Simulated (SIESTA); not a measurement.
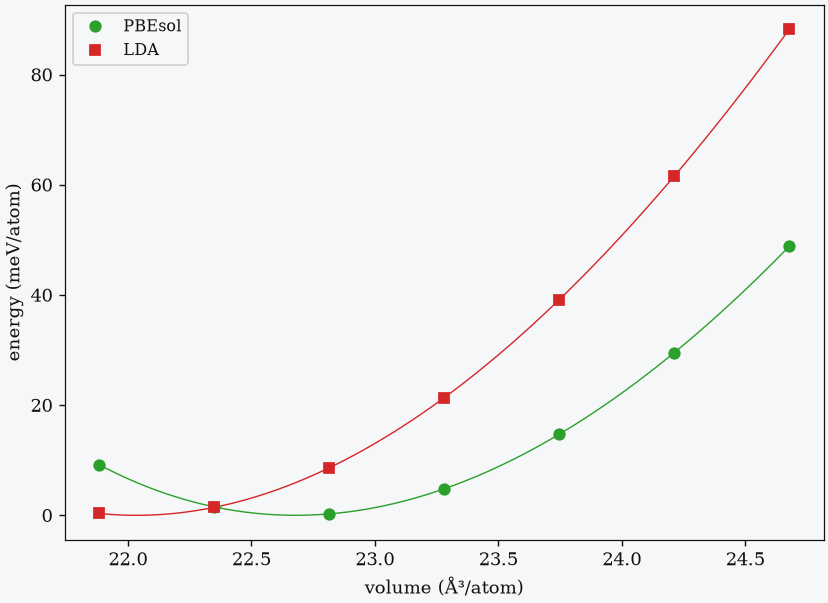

Energy against volume, with one curve for each functional, for Zr (space group P6_3/mmc).

The fitted equilibrium volumes, smallest first, are LDA 22.034, PBEsol 22.679 Å³/atom. The fitted bulk moduli, smallest first, are PBEsol 100.2, LDA 105.0 GPa.

How it was computed, with SIESTA 5.4.2: DFT in numerical atomic orbitals with pseudopotentials, no spin polarisation; energies at scaled volumes of the given cell, shape and fractions fixed, counted from the fit's minimum, third-order Birch-Murnaghan fit. All runs: no spin polarisation.

- k mesh: 9×9×5
- occupations: Fermi–Dirac
- smearing width: 0.05 eV
- potentials: PseudoDojo 0.4 standard, converted to PSML, two zetas on semicore shells

Limits of the calculation: mulliken charges of long orbitals; the atomic fractions, and in a volume scan the shape, are frozen while scaling, which makes layered, chain and framework solids too stiff.

Time and hardware: 16 timed runs behind this (inputs of 2 atoms) took 73 s to 20 min of wall time each (median 2.6 min), on one thread of Intel Xeon Platinum 8375C (Ice Lake) or Intel Xeon at 2.5 GHz (Skylake/Cascade Lake). The hosts were shared with other jobs.
